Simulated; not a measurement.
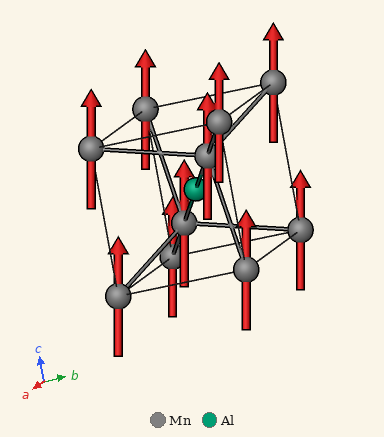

View slightly off an axis, drawn as a ball-and-stick model. Lines trace the edges of the simulation cell. Arrows are the site magnetic moments above 0.25 μB; longer means larger, and red and blue are up and down (without spin-orbit coupling the axis itself is arbitrary).

This is the state reached for Mn3Al. The calculation used an electronic-structure code, DFT PBE, scalar-relativistic, plane waves, PAW, with an energy cutoff of 420 eV, k-point mesh 12×12×12, Gaussian smearing of 0.1 eV, collinear spins.

Question: Describe the spin arrangement.

Answer: Ferromagnetic (within this cell). Site moments: 3 Mn +1.0 to +1.1 μB. The net spin moment of the whole cell is 3.3 μB.

The starting point was a structure listed in the Materials Project. The cell was then strained or its atoms displaced on purpose. A calculation with the program used it as input.

At this level of theory the cell isn't at rest (stretched, at -5 GPa), so its distances can differ from those at equilibrium, the more so the softer the solid, and its magnetic state may change on relaxation.

The PBE single point behind this (4 atoms in its input) took 61 s of wall time on one thread of Intel Xeon at 2.5 GHz (Skylake/Cascade Lake), with a peak memory of 0.52 GiB. The host was shared, so the time is rough. The program was a development build.
